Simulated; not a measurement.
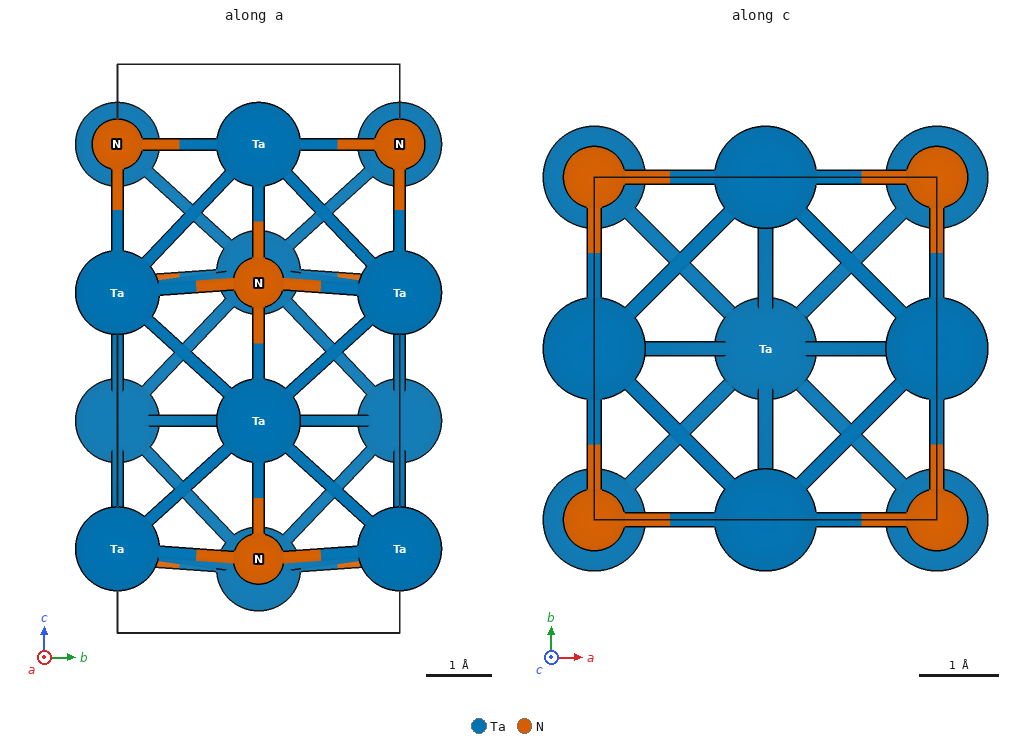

The crystal in a ball-and-stick representation, seen along the a axis and along the c axis. The edges of the conventional unit cell are marked.

Ta$_{4}$N$_{3}$, space group P4mm (No. 99), a = 4.38 Å, b = 4.38 Å, c = 8.83 Å, α = 90.00°, β = 90.00°, γ = 90.00°.

All computed values are from DFT r2SCAN, scalar-relativistic, plane waves, PAW. Settings: a basis cut at 500 eV, k-points about 0.16 Å⁻¹ apart, Gaussian smearing of 0.15 eV, no spin polarisation.

### Is the electronic structure metallic or gapped?

No gap: in this calculation bands cross the Fermi level.

### State the hydrostatic pressure.

The computed pressure is -6.5 GPa (stretched: it would shrink). The stress isn't hydrostatic: its largest component is 11.4 GPa in size.

Provenance: a structure listed in the Materials Project. The crystal was then opened or pressed together across a cut. A calculation with the program used it as input.

At this level of theory the run's own cell isn't at rest (stretched, at -7 GPa and forces up to 1.4 eV/Å), so its distances can differ from those at equilibrium, the more so the softer the solid.

The r2SCAN single point behind this (14 atoms in its input) took 32 s of wall time on 2 threads of virtual AMD Turin (Zen 5), with a peak memory of 1.1 GiB. Launch command: `dft run input.yaml --threads 2 --pin off --max-ram 5120MiB --backend cpu --events-out ev --progress --plain --runs-dir out`. The host was shared, so the time is rough. The program was a development build.
